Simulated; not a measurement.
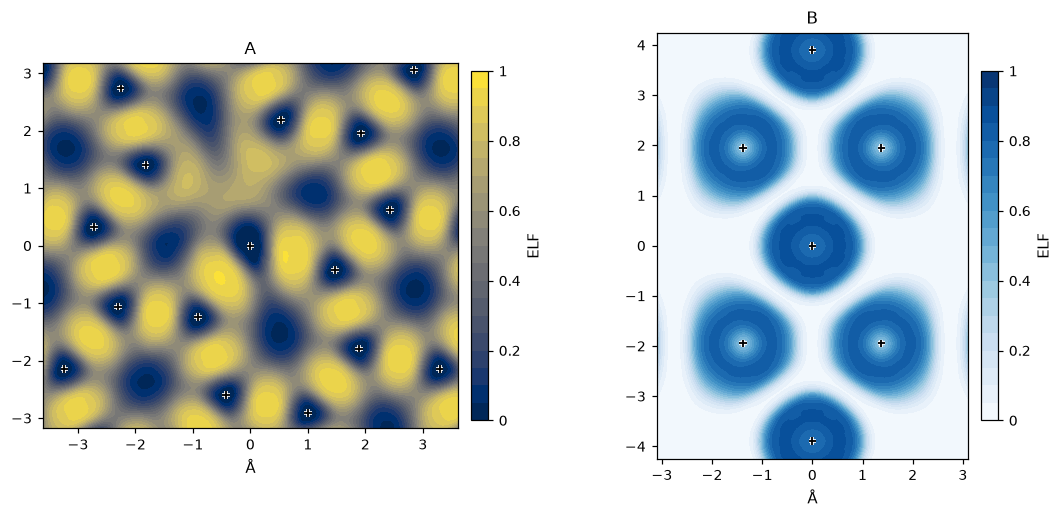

The electron localisation function of 2 systems, each on a plane through atoms (crosses mark nuclei in the plane).

These are results of DFT PBE, scalar-relativistic, plane waves, PAW, not measurements.

System 1: BC26 (cell with a defect), the (001) plane of the calculation cell. Computed without spin polarisation.

```
B C
1.0
     6.16633    2.13608    0.00000
    -1.23327   -6.40824    0.00000
     0.00000    0.00000   -8.46545
B C
1 26
Direct
  0.10141 0.50914 0.75000
  0.56899 0.85505 0.75000
  0.28943 0.43405 0.75000
  0.99775 0.99353 0.75000
  0.71290 0.56582 0.75000
  0.41617 0.12969 0.75000
  0.85235 0.28890 0.75000
  0.14546 0.71485 0.25000
  0.57403 0.85769 0.25000
  0.28830 0.42912 0.25000
  0.00262 0.00056 0.25000
  0.71689 0.57197 0.25000
  0.43115 0.14339 0.25000
  0.85974 0.28626 0.25000
  0.52892 0.61844 0.75000
  0.23343 0.19252 0.75000
  0.94624 0.75707 0.75000
  0.65551 0.32163 0.75000
  0.37686 0.89578 0.75000
  0.80749 0.04973 0.75000
  0.33593 0.66721 0.25000
  0.76452 0.81008 0.25000
  0.47878 0.38150 0.25000
  0.19308 0.95293 0.25000
  0.90736 0.52435 0.25000
  0.62164 0.09579 0.25000
  0.05022 0.23864 0.25000
```

System 2: CaF2, the (101) plane of the conventional cell. Space group Fm-3m.

```yaml
crystal:
  lattice:
    - [5.51043, 0.00000, 0.00000]
    - [0.00000, 5.51043, 0.00000]
    - [0.00000, 0.00000, 5.51043]
  atoms:
    - { symbol: Ca, position: [0.00000, 0.00000, 0.00000] }
    - { symbol: Ca, position: [0.50000, 0.50000, 0.00000] }
    - { symbol: Ca, position: [0.50000, 0.00000, 0.50000] }
    - { symbol: Ca, position: [0.00000, 0.50000, 0.50000] }
    - { symbol: F, position: [0.25000, 0.25000, 0.25000] }
    - { symbol: F, position: [0.75000, 0.75000, 0.25000] }
    - { symbol: F, position: [0.75000, 0.25000, 0.75000] }
    - { symbol: F, position: [0.25000, 0.75000, 0.75000] }
    - { symbol: F, position: [0.75000, 0.25000, 0.25000] }
    - { symbol: F, position: [0.25000, 0.75000, 0.25000] }
    - { symbol: F, position: [0.25000, 0.25000, 0.75000] }
    - { symbol: F, position: [0.75000, 0.75000, 0.75000] }
```

Q: Which map belongs to which system?

A: Panel A is system 1, BC26: the plane holds B and C. C–C (1.40 Å): the ELF peaks at about 0.95 between the atoms. Panel B is system 2, CaF2: the plane holds Ca and F. Ca–F (2.39 Å): the ELF is about 0.05 at the midpoint (an ionic contact with no shared pair).

Wall time of the runs: PBE cell relaxation (3 atoms), 2.8 s on 4 threads of Arm Neoverse V1; PBE relaxation (27 atoms), 68 s on 4 threads of Intel Xeon Platinum 8375C (Ice Lake). Launch command of the longer: `dft run input.yaml --threads 4 --pin off --max-ram 10240MiB --backend cpu --events-out ev --progress --plain --runs-dir out`. Each time covers all that its run computed. The hosts were shared, and the program was a development build.
